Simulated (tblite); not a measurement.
## AlP: single-point calculation

System: AlP (P6₃mc, 4 atoms in the cell).
Method: with the settings of its input (tblite 0.8.0).

The structure derives from a Materials Project entry. Some settings of this run were made unusual or wrong on purpose. The geometry comes from this level: r2SCAN.

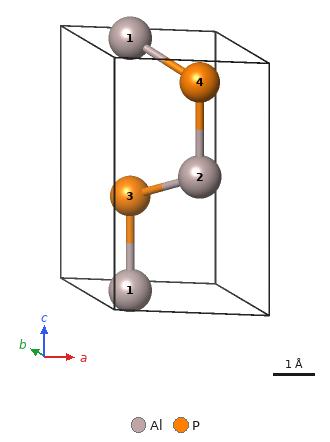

The input geometry (ball-and-stick view of the cell of the calculation, seen slightly off an axis; atoms are numbered from 1 in the order of the input). An atom can appear more than once, as a periodic image.

**Input**
```python
import json
from ase import Atoms
from ase.build import make_supercell
from ase.units import Bohr, GPa, Hartree
from tblite.interface import Calculator

atoms = Atoms(['Al', 'Al', 'P', 'P'],
              cell=[[3.8666283, 0.0, 0.0], [-1.93331415, 3.34859833, 0.0], [0.0, 0.0, 6.35185025]],
              scaled_positions=[[0.333333333, 0.666666667, 0.000159263], [0.666666667, 0.333333333, 0.500159263], [0.333333333, 0.666666667, 0.374840737], [0.666666667, 0.333333333, 0.874840737]],
              pbc=True)
cluster = make_supercell(atoms, [[1, 0, 0], [0, 1, 0], [0, 0, 1]])
calc = Calculator('GFN1-xTB', cluster.numbers, cluster.positions / Bohr, lattice=cluster.cell[:] / Bohr, periodic=cluster.pbc)
calc.set('temperature', 0.02 / Hartree)
calc.set('max-iter', 150)
res = calc.singlepoint()
levels = res.get('orbital-energies') * Hartree
nv = round(res.get('orbital-occupations').sum() / 2)
cells = len(cluster) // len(atoms)
out = {'energy_per_cell': res.get('energy') * Hartree / cells, 'homo': levels[nv - 1], 'lumo': levels[nv],
       'stress': (-res.get('virial') * Hartree / cluster.get_volume() / GPa).tolist(), 'charges': res.get('charges')[:len(atoms)].tolist(), 'electrons': 2 * nv / cells}
json.dump(out, open('results.json', 'w'))
for key, value in out.items():
    print(key, value)
```

Run on 1 thread of Arm Neoverse V1, 24 GiB of memory available, shared host.

Command:
```bash
python run.py
```

**Log**
```
------------------------------------------------------------
  cycle        total energy    energy error   density error
------------------------------------------------------------
      1     -6.327636902340  -6.3330175E+00   9.5045968E-01
      2     -6.589889817664  -2.6225292E-01   4.4983048E-01
      3     -7.198509514263  -6.0861970E-01   1.2345788E-01
      4     -7.203013324318  -4.5038101E-03   8.4748073E-02
      5     -7.202936535068   7.6789250E-05   7.3002295E-03
      6     -7.202899211528   3.7323540E-05   7.4944836E-03
      7     -7.203016558806  -1.1734728E-04   1.2135330E-03
      8     -7.203016732753  -1.7394777E-07   7.8802259E-04
      9     -7.203016897287  -1.6453389E-07   2.3016700E-05
     10     -7.203016898042  -7.5448181E-10   2.2412196E-05
     11     -7.203016898339  -2.9730707E-10   9.2992278E-06
------------------------------------------------------------

 total:                                   0.340 sec
energy_per_cell -196.0040733607434
homo -9.482560712246054
lumo -9.468282318656486
stress [[96.44976017871976, -0.00026876747446517597, 1.6440086030827185e-06], [-0.0002687674744675859, 96.44944844146862, -9.491680371146395e-07], [1.6440086058190364e-06, -9.49168039269969e-07, 56.67321616601868]]
charges [0.2640254208398541, 0.2640344873610716, -0.26403208468013734, -0.2640278235208244]
electrons 16.0
```

**Outcome**

```json
{"quantity": "outcome", "value": "converged"}
{"quantity": "space group (tolerance 0.01 Å)", "value": "P6₃mc (186)"}
{"quantity": "electrons treated", "value": "16"}
{"quantity": "total energy", "value": "−196.0041 eV"}
{"quantity": "band gap", "value": "0.01 eV"}
{"quantity": "pressure", "value": "83.19 GPa"}
{"quantity": "wall time", "value": "1 s"}
{"quantity": "peak memory", "value": "0.092 GiB"}
```

Some settings of this run were drawn to be unusual or wrong. It converged; results that depend on the unusual settings are not reference values.
